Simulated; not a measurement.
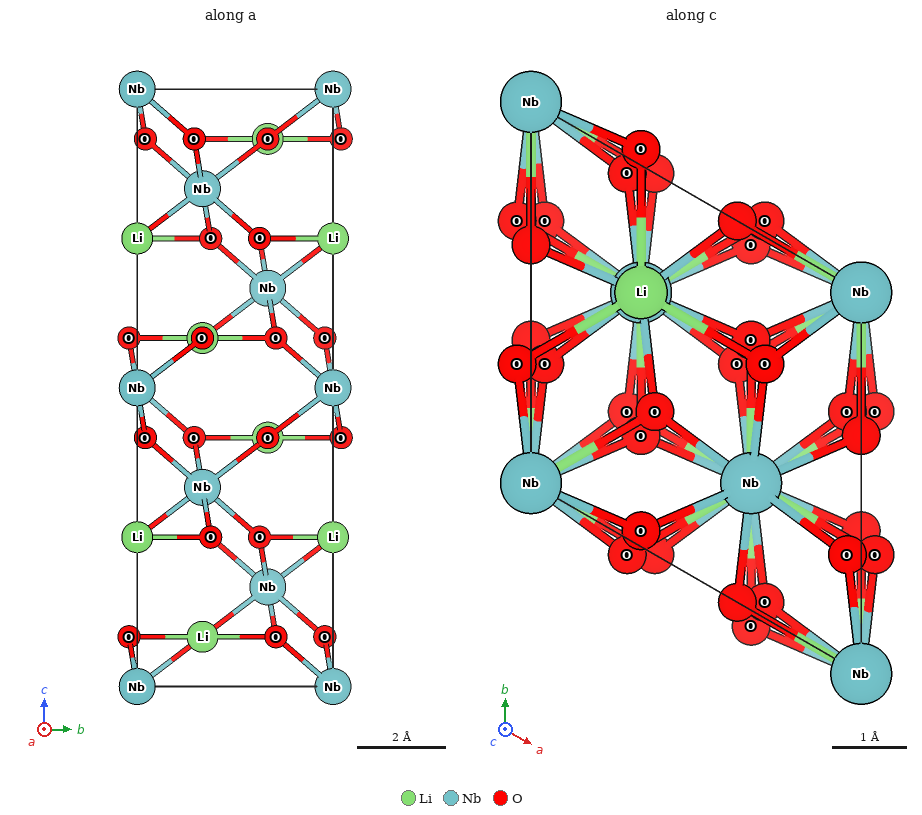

The crystal in a ball-and-stick representation, seen along the a axis and along the c axis. The conventional unit cell is drawn as a box.

LiNbO3, space group R-3c (No. 167), a = 5.17 Å, b = 5.17 Å, c = 13.66 Å, α = 90.00°, β = 90.00°, γ = 120.00°.

Setup: DFT PBE, scalar-relativistic, plane waves, PAW; 420 eV cutoff, k-points about 0.25 Å⁻¹ apart, Gaussian smearing of 0.02 eV, no spin polarisation.

### What does the calculation say: metal or gapped?

A semiconductor at this level, with a gap of 2.61 eV on the k-mesh (the true edges may lie between mesh points, so the gap can be somewhat smaller).

Starting structure: a structure based on an entry of the Crystallography Open Database. It was relaxed at fixed volume with the program, DFT PBE, scalar-relativistic, plane waves, PAW.

At this level of theory the cell isn't at rest (compressed, at 5 GPa), so its distances can differ from those at equilibrium, the more so the softer the solid.

Cost: the PBE fixed-volume relaxation behind this (10 atoms in its input) took 41 s (wall time) on 2 threads of Arm Neoverse N1, with a peak memory of 0.47 GiB. The host was shared, so the time is rough. The program was a development build.
